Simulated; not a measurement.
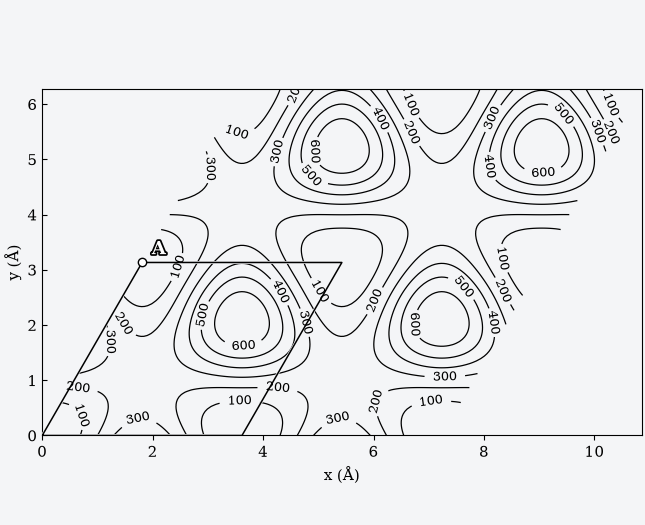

ZrO₂ (Fm-3m, No. 225; 9 atoms in the cell). The crystal above one (1 1 1) plane is slid rigidly over the crystal below it (one fault a cell, nothing relaxed). Places are given modulo a cell vector. The map is drawn in real space over the plane of the slide. Grid: 6 × 6 points; 10 points were computed and 26 follow by symmetry. Energies: meV/Å², counted from the lowest grid point. Computed with an electronic-structure code, DFT PBE, scalar-relativistic, plane waves, PAW. Settings: cutoff 420 eV, k-mesh 7×7×3 in the order of the run's cell vectors, gaussian smearing 0.05 eV, no spin polarisation.

In the figure: contour lines labelled in meV/Å² (none above 700), the outline of one cell of the 2 × 2 shown, the point A. Between grid points the surface is interpolated.

Q: What is the easiest way out of the well at A, and how high is the barrier?

A: The easiest path leads from the well at (0/6, 0/6) of the cell vectors to its copy one period on. Its highest point lies about 250 meV/Å² above the bottom of the first well on the interpolated surface, at (2/6, 2/6) of the cell vectors. The start is the relaxed structure and all else is held, so a fully relaxed path at this level can only be lower.

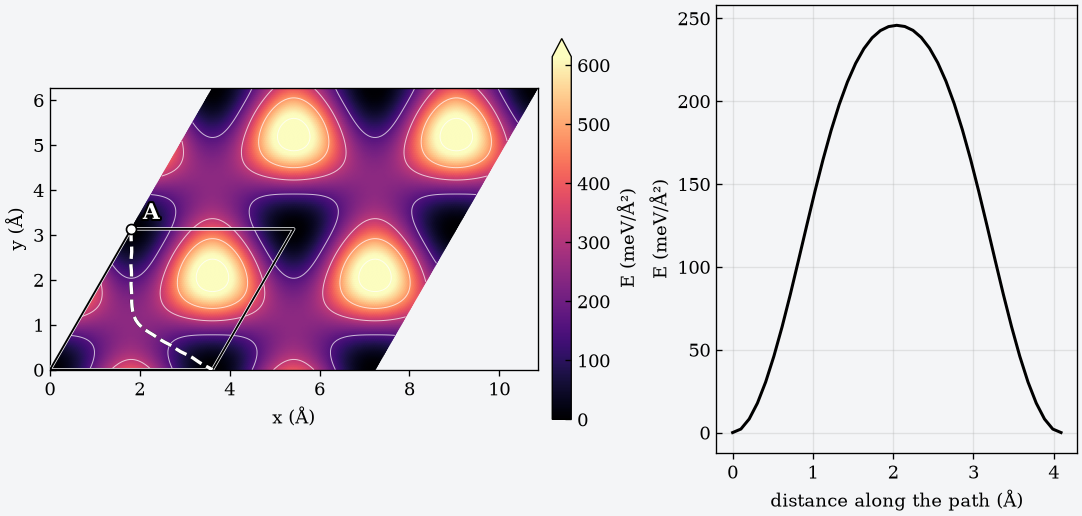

Drawn: a smooth colour map with a few white contour lines, a line along the lowest path, the outline of one cell of the 2 × 2 shown, one colour for all values above the top of the scale, the energy along the path at the right. Between grid points the surface is interpolated.
